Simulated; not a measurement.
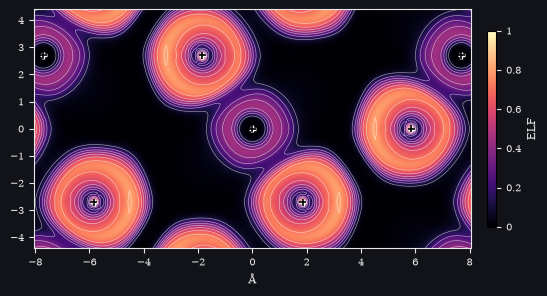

The electron localisation function on a plane through atoms (crosses mark nuclei in the plane).

Computed with DFT PBE, scalar-relativistic, plane waves, PAW.

Candidates:
A. Si, a = 5.47 Å, b = 5.47 Å, c = 5.47 Å, α = 90.00°, β = 90.00°, γ = 90.00°. Space group Fd-3m.
B. PbI2, a = 4.68 Å, b = 4.68 Å, c = 15.41 Å, α = 90.00°, β = 90.00°, γ = 120.00°. Space group P6₃mc.

**Which system is this?**

Candidate B: PbI2 on the (110) plane of the conventional cell, which holds Pb and I. Pb–I (3.28 Å): the ELF is about 0.35 at the midpoint and 0.25 at its lowest between the atoms.

Time and hardware: of two timed runs behind this (PBE cell relaxation), the shorter took 1.9 s of wall time and the longer 46 s, on 2 to 8 threads of AMD EPYC 7B13 (Zen 3) or Intel Xeon at 2.7 GHz. Shared hosts; development build.
